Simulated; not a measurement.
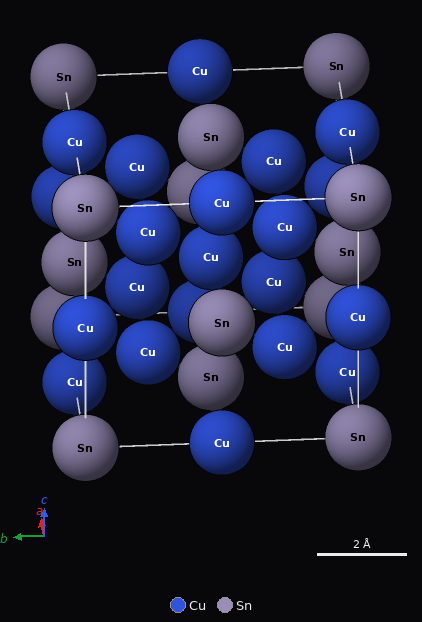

*The starting structure (spheres-only view of the cell 4 times as large as that of the calculation, set on its symmetry axes, seen at an oblique angle).*

Geometry relaxation, with input and output: Cu$_{3}$Sn

System: Cu$_{3}$Sn (Fm-3m, 4 atoms in the cell).
Method: DFT PBE, scalar-relativistic, plane waves, PAW, no spin polarisation.

The structure derives from a Materials Project entry.

Input
```yaml
crystal:
  lattice:
    - [0.0, 3.083025, 3.083025]
    - [3.083025, 0.0, 3.083025]
    - [3.083025, 3.083025, 0.0]
  atoms:
    - { symbol: Cu, position: [0.5, 0.5, 0.5] }
    - { symbol: Cu, position: [0.75, 0.75, 0.75] }
    - { symbol: Cu, position: [0.25, 0.25, 0.25] }
    - { symbol: Sn, position: [0.0, 0.0, 0.0] }
basis:
  ecutwfc: 420
kpoints:
  mp_grid: { grid: [12, 12, 12] }
hamiltonian:
  xc: pbe
scf:
  occupations: { method: gaussian, width: 0.1 }
output:
  forces: true
  stress: true
  eigenvalues: true
relax:
  adjacent_minimum: "off"
  f_tol: 0.005
  max_steps: 80
  cell: { stress_tol: 0.05 }
```

Command:
```bash
dft run input.yaml --threads 2 --pin off --max-ram 5120MiB --backend cpu --events-out ev --progress --plain --runs-dir out
```

Output
```
Engine: dft, x86_64-unknown-linux-gnu
Pseudopotentials: kind: paw
Pseudopotential: Cu, paw, valence charge 19, recommended cutoff 420 eV (normal), Cu.paw
Pseudopotential: Sn, paw, valence charge 14, recommended cutoff 420 eV (normal), Sn.paw
Functional definition: PBE
  parameter kappa = 0.804
  parameter beta = 0.06672455060314922
  exchange = pbe_x(kappa = kappa, mu = beta*pi^2/3)
  correlation = pbe_c(beta = beta)
Crystal: 4 atoms, lattice volume = 58.609 Å³
Basis set: ecut = 420 eV, 1139 PW (Γ), exchange–correlation on 60×60×60 points (8 copies of the dense FFT grid, shifted against one another)
Bands: 43, of which v1, the nominal top of the filled ones, is band 36 counted from 1 (35 counted from 0)
Symmetry: 48 space group operations
Space group: Fm-3m (ITA 225), of the structure as read, at distance tolerance 3.9e-5 Å
k-points: 72 of 1728
Non-local potential: Cu, projectors of the file, l = 0: 3, l = 1: 2, l = 2: 3, l = 3: 1
Non-local potential: Sn, projectors of the file, l = 0: 2, l = 1: 2, l = 2: 2, l = 3: 2
PAW form: soft (Blöchl's): semilocal exchange-correlation on the pseudo side does not see the compensation charge
PAW one-centre angular grid: Cu, 590 points (default); XC on 64 Gauss nodes
PAW one-centre angular grid: Sn, 590 points (default); XC on 64 Gauss nodes
Initial density: superposition of atomic densities (neutral atoms: chi_scale 0, normalization atom), corrected by the library's trained network
Initial wavefunctions: pseudopotential atomic-orbital guess
Functional: x = pbe(κ = 0.804, μ = 0.2195149727645171), c = pbe(β = 0.06672455060314922)
SCF iter   1: F=—  HF=-25899.456764 eV  |F-HF|=—  |Δ(HF+E_count)|=         —  Δρ=2.93e-3  dr2=3.40e-3  ethr=1.77e-3  ⟨swp⟩=6.3  Hψ=11342  notcnv=0  defer=16
preconditioner: auto → Kerker (q_TF=auto, 2.817 Å⁻¹)  [metal: Δε(μ)=0.020 eV  Ē_g=12.850 eV  σ=0.100 eV  W_gap=0.11  n_scr=14 (ndim 8)  ℏωp=33.3 eV  f_vac=0.000  D(μ)=1.24/eV (n_scr^D=8)]
SCF iter   2: F=—  HF=-25899.456306 eV  |F-HF|=—  |Δ(HF+E_count)|=   4.58e-4  Δρ=7.70e-4  dr2=3.07e-4  ethr=4.79e-6  ⟨swp⟩=2.0  Hψ=5050  notcnv=0  defer=19
SCF iter   3: F=—  HF=-25899.456307 eV  |F-HF|=—  |Δ(HF+E_count)|=   5.79e-7  Δρ=6.25e-4  dr2=2.58e-4  ethr=4.32e-7  ⟨swp⟩=2.4  Hψ=4515  notcnv=0  defer=19
SCF iter   4: F=—  HF=-25899.456265 eV  |F-HF|=—  |Δ(HF+E_count)|=   4.23e-5  Δρ=1.07e-4  dr2=1.37e-5  ethr=3.63e-7  ⟨swp⟩=1.8  Hψ=3218  notcnv=0  defer=19
SCF iter   5: F=—  HF=-25899.456275 eV  |F-HF|=—  |Δ(HF+E_count)|=   1.04e-5  Δρ=9.30e-5  dr2=4.30e-6  ethr=1.93e-8  ⟨swp⟩=2.0  Hψ=4291  notcnv=0  defer=19
SCF iter   6: F=—  HF=-25899.456274 eV  |F-HF|=—  |Δ(HF+E_count)|=   9.53e-7  Δρ=5.34e-5  dr2=9.08e-7  ethr=6.06e-9  ⟨swp⟩=2.0  Hψ=4200  notcnv=0  defer=19
SCF iter   7: F=-25899.456274 eV  HF=-25899.456274 eV  |F-HF|=2.07e-8  |Δ(HF+E_count)|=   1.36e-7  Δρ=6.80e-6  dr2=3.68e-8  ethr=1.41e-10  ⟨swp⟩=6.8  Hψ=15490  notcnv=0
SCF 1 converged in 7 iterations: F = -25899.456274 eV  dr2 = 3.68e-8
  greatest PAW one-centre occupation: 1.000 electrons in one spin orbital (limit 2), on the Cu atom at site 0 (counted from 0), in its partial waves of l = 0
relax step   1: F+E_penalty+E_count = -25899.45627379 eV  Δ(F+E_penalty+E_count) = +0.000e0 eV  max|allowed force component| = 3.469e-18 eV/Å  Δτ_max = 0.0000 Å  P = -0.011 GPa  Ω = 58.609 Å³  (7 SCF iters, dr2 threshold 1.00e-7 eV, accepted)
Initial density: handed on by an earlier stage of this run
Initial wavefunctions: pseudopotential atomic-orbital guess (no wavefunctions were taken with the density)
iter 1 solved again at ethr=1.36e-8 eV; its pass at ethr=3.10e-3 eV (dr2=9.64e-6 eV) is discarded
SCF iter   1: F=—  HF=-25899.456276 eV  |F-HF|=—  |Δ(HF+E_count)|=         —  Δρ=6.87e-6  dr2=3.83e-8  ethr=1.36e-8  ⟨swp⟩=4.0  Hψ=21040  notcnv=0
preconditioner: auto → Kerker (q_TF=auto, 2.817 Å⁻¹)  [metal: Δε(μ)=0.022 eV  Ē_g=12.847 eV  σ=0.100 eV  W_gap=0.12  n_scr=14 (ndim 8)  ℏωp=33.3 eV  f_vac=0.000  D(μ)=1.25/eV (n_scr^D=8)]
SCF iter   2: F=—  HF=-25899.456274 eV  |F-HF|=—  |Δ(HF+E_count)|=   1.98e-6  Δρ=8.30e-6  dr2=4.06e-8  ethr=5.40e-11  ⟨swp⟩=2.0  Hψ=4755  notcnv=0
SCF iter   3: F=—  HF=-25899.456274 eV  |F-HF|=—  |Δ(HF+E_count)|=   2.77e-9  Δρ=3.07e-6  dr2=1.15e-8  ethr=5.40e-11  ⟨swp⟩=1.0  Hψ=3096  notcnv=0
SCF iter   4: F=—  HF=-25899.456274 eV  |F-HF|=—  |Δ(HF+E_count)|=   4.66e-9  Δρ=9.81e-7  dr2=1.02e-9  ethr=1.62e-11  ⟨swp⟩=2.1  Hψ=4376  notcnv=0
SCF iter   5: F=—  HF=-25899.456274 eV  |F-HF|=—  |Δ(HF+E_count)|=  2.91e-11  Δρ=7.60e-7  dr2=4.79e-10  ethr=1.44e-12  ⟨swp⟩=2.7  Hψ=5246  notcnv=0
SCF iter   6: F=—  HF=-25899.456274 eV  |F-HF|=—  |Δ(HF+E_count)|=  1.02e-10  Δρ=6.78e-7  dr2=1.51e-10  ethr=1.00e-12  ⟨swp⟩=2.0  Hψ=4270  notcnv=0
SCF iter   7: F=-25899.456274 eV  HF=-25899.456274 eV  |F-HF|=7.28e-12  |Δ(HF+E_count)|=  6.18e-11  Δρ=4.54e-8  dr2=1.16e-12  ethr=1.00e-12  ⟨swp⟩=3.3  Hψ=11896  notcnv=0
SCF 2 converged in 7 iterations: F = -25899.456274 eV  dr2 = 1.16e-12
relax step   2: F+E_penalty+E_count = -25899.45627381 eV  Δ(F+E_penalty+E_count) = -1.960e-8 eV  max|allowed force component| = 5.782e-18 eV/Å  Δτ_max = 0.0000 Å  P = -0.011 GPa  Ω = 58.609 Å³  stress off target by 1.13e-2 GPa  SCF on the basis re-selected at this cell (its energy is not comparable with the rows above)  (7 SCF iters)
```

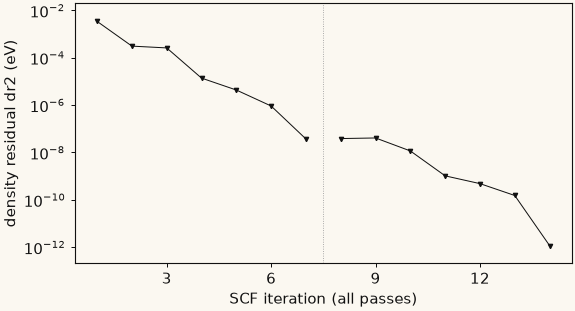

*Convergence of the self-consistent field: density residual dr2 against the SCF iteration. The dotted lines part the SCF passes of the relaxation: geometry steps, rejected trials and re-solves on a re-selected basis.*

The passes take 7 and 7 iterations.

```
basis re-selected at this cell: Δ(F+E_penalty+E_count) = -1.960e-8 eV, ΔP = +0.000 GPa vs the last step (what re-selecting the basis moved, of the pressure what is left beyond the Pulay correction that the steps carried, after the strain that the cell walked since its last selection, with what the two solves' SCF thresholds leave and, on support functions, any second-order correction that the steps lacked; it is no measure of the basis error at this ecutwfc). This SCF's stress stands 1.13e-2 GPa from its target on what of the cell is left free (relax.cell.stress_tol is 5.00e-2 GPa) and its largest allowed force component is 5.78e-18 eV/Å (relax.f_tol is 5.00e-3 eV/Å): within both
SCF converged after 7 iterations
Free energy (F): -25899.456274 eV
Harris-Foulkes:  -25899.456274 eV  (|F-HF|=7.28e-12)
Internal energy: -25899.450032 eV  (E = F + TS)
E sigma→0 (E₀):  -25899.453153 eV
Entropy (-TS):   -0.006242 eV (-1.560 meV/atom)
Fermi energy:    15.799172 eV
--- Per-component energies (eV) ---
  E_band       = -1178.046431
  E_kinetic    = 1087.817816
  E_local      = -13876.051012  (includes V_loc(G=0)·N_el)
  E_nonlocal   = 1149.905845
  E_hartree    = 6318.730280
  E_xc         = -649.129310
  E_vxc        = -440.384070  (∫ρ·V_xc dr)
  E_paw        = -9139.462754  (= ΣΔE_a)
  E_vpaw       = -1736.796223  (= ΣTr[D̂ρ^β])
  E_aug_tail   = 0.000754  (compensation charges beyond the density's cutoff)
  E_ewald      = -10791.261650
  E_smearing   = -0.006242  (= −TS)
  E_closure    = 0.000000  (closes the sum)
  Σ components = -25899.456274   (vs F -25899.456274, Δ=0.00e0)
--- Forces (eV/Å), atoms counted from 1 ---
  atom   1  Cu     0.00000000     0.00000000     0.00000000
  atom   2  Cu    -0.00000000    -0.00000000     0.00000000
  atom   3  Cu    -0.00000000    -0.00000000    -0.00000000
  atom   4  Sn     0.00000000    -0.00000000    -0.00000000
  max |Σ_I F_I| component: 1.39e-17 eV/Å
--- Stress (GPa, compression-positive) ---
       -0.011325       0.000000       0.000000
        0.000000      -0.011325       0.000000
       -0.000000       0.000000      -0.011325
  P = ⅓ Tr σ = -0.0113 GPa (-0.113 kbar)
--- Band table (eV; the first three rows and the last of 72) ---
  k-point 0: bands = ["-97.3813", "-97.3805", "-96.9501", "-54.7633", "-54.7633", "-54.7633", "-54.7592", "-54.7592", "-54.7592", "-54.3339", "-54.3339", "-54.3339", "-5.9473", "-5.9473", "-5.9473", "-5.9004", "-5.9004", "4.4921", "11.2239", "11.2239", "11.2239", "11.5313", "11.5313", "12.2318", "12.2318", "12.2318", "12.9952", "12.9952", "12.9952", "13.0225", "13.0225", "13.2477", "13.2477", "17.1499", "17.9912", "17.9912", "17.9912", "19.1373", "19.1373", "19.1373", "19.7529", "20.8722", "20.8722"]
  k-point 1: bands = ["-97.3813", "-97.3806", "-96.9501", "-54.7633", "-54.7632", "-54.7632", "-54.7593", "-54.7593", "-54.7592", "-54.3339", "-54.3339", "-54.3339", "-5.9473", "-5.9467", "-5.9467", "-5.9002", "-5.9002", "4.5740", "11.1483", "11.2163", "11.2163", "11.5691", "11.5691", "12.2221", "12.2221", "12.2351", "12.9101", "12.9140", "12.9140", "13.0830", "13.0830", "13.2414", "13.2414", "16.5067", "17.7762", "17.7762", "17.8072", "19.2062", "19.3672", "19.3672", "20.3269", "20.7923", "20.7923"]
  k-point 2: bands = ["-97.3813", "-97.3807", "-96.9501", "-54.7632", "-54.7631", "-54.7631", "-54.7595", "-54.7595", "-54.7593", "-54.3339", "-54.3339", "-54.3339", "-5.9473", "-5.9452", "-5.9452", "-5.8998", "-5.8998", "4.8171", "10.9064", "11.2088", "11.2088", "11.6609", "11.6609", "12.1961", "12.1961", "12.2135", "12.6935", "12.8039", "12.8039", "13.1291", "13.1291", "13.2297", "13.2297", "15.4283", "17.4384", "17.4384", "17.5244", "19.4356", "19.4356", "19.7145", "20.2764", "21.0112", "21.0112"]
  k-point 71: bands = ["-97.3809", "-97.3809", "-96.9501", "-54.7646", "-54.7639", "-54.7614", "-54.7614", "-54.7582", "-54.7582", "-54.3340", "-54.3340", "-54.3336", "-5.9443", "-5.9443", "-5.9299", "-5.9041", "-5.8937", "7.3839", "9.9801", "9.9801", "10.7358", "11.7497", "12.0159", "12.0159", "12.0809", "12.2657", "12.2657", "12.5867", "12.6041", "13.1540", "13.1540", "13.1866", "13.2542", "13.3866", "13.3866", "13.4072", "19.5160", "19.6618", "20.2234", "20.2234", "25.9146", "25.9146", "26.6133"]
--- Relaxed structure (1 steps of the walk, 1 accepted, 1 SCFs on fresh bases) ---
  F+E_penalty+E_count = -25899.45627381 eV   max|allowed force component| = 5.782e-18 eV/Å   (the final SCF, on the basis selected at the relaxed cell)
  cell:  # Å, volume = 58.6086 Å³
    - [0.0, 3.083025, 3.083025]
    - [3.083025, 0.0, 3.083025]
    - [3.083025, 3.083025, 0.0]
  atoms:
    - { symbol: Cu, position: [0.5, 0.5, 0.5] }
    - { symbol: Cu, position: [0.7500000000000001, 0.7500000000000001, 0.7500000000000001] }
    - { symbol: Cu, position: [0.25, 0.25, 0.25] }
    - { symbol: Sn, position: [0.0, 0.0, 0.0] }
```

Trajectory as extended XYZ (Å, eV, eV/Å), 2 frames, from step=1 to step=2
```
4
Lattice="0.0000 3.0830 3.0830 3.0830 0.0000 3.0830 3.0830 3.0830 0.0000" Properties=species:S:1:pos:R:3:forces:R:3 step=1 energy=-25899.45627 pressure_GPa=-0.01
Cu    3.0830    3.0830    3.0830    0.0000   0.0000   0.0000
Cu    4.6245    4.6245    4.6245    0.0000   0.0000   0.0000
Cu    1.5415    1.5415    1.5415    0.0000   0.0000   0.0000
Sn    0.0000    0.0000    0.0000    0.0000   0.0000   0.0000
4
Lattice="0.0000 3.0830 3.0830 3.0830 0.0000 3.0830 3.0830 3.0830 0.0000" Properties=species:S:1:pos:R:3:forces:R:3 step=2 energy=-25899.45627 pressure_GPa=-0.01
Cu    3.0830    3.0830    3.0830    0.0000   0.0000   0.0000
Cu    4.6245    4.6245    4.6245    0.0000   0.0000   0.0000
Cu    1.5415    1.5415    1.5415    0.0000   0.0000   0.0000
Sn    0.0000    0.0000    0.0000    0.0000   0.0000   0.0000
```

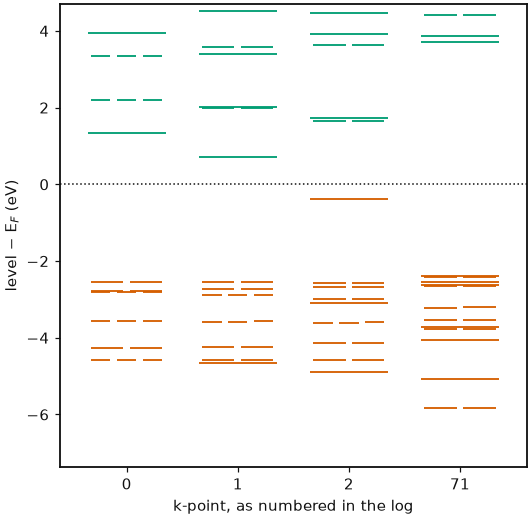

*Kohn–Sham levels near the Fermi level (dotted) at the few k-points that the log prints; levels within 0.02 eV of each other stand side by side.*

The system is metallic on the full mesh.

Results in brief

```tsv
quantity	value
outcome	converged
space group (tolerance 0.01 Å)	Fm-3m (225)
electrons treated	71
free energy	−25899.4563 eV
Fermi energy	15.799 eV
gap on the k-point mesh	none (metallic)
pressure	−0.01 GPa
final volume	58.61 Å³
largest force (length of the vector) at the end	under 0.001 eV/Å
final cell	a = 4.360 Å, b = 4.360 Å, c = 4.360 Å, α = 60.00°, β = 60.00°, γ = 60.00°
hardware	2 threads of Intel Xeon (Granite Rapids), 32 GiB of memory available, shared host
wall time	6.9 s (CPU time 13 s)
peak memory	0.51 GiB
```
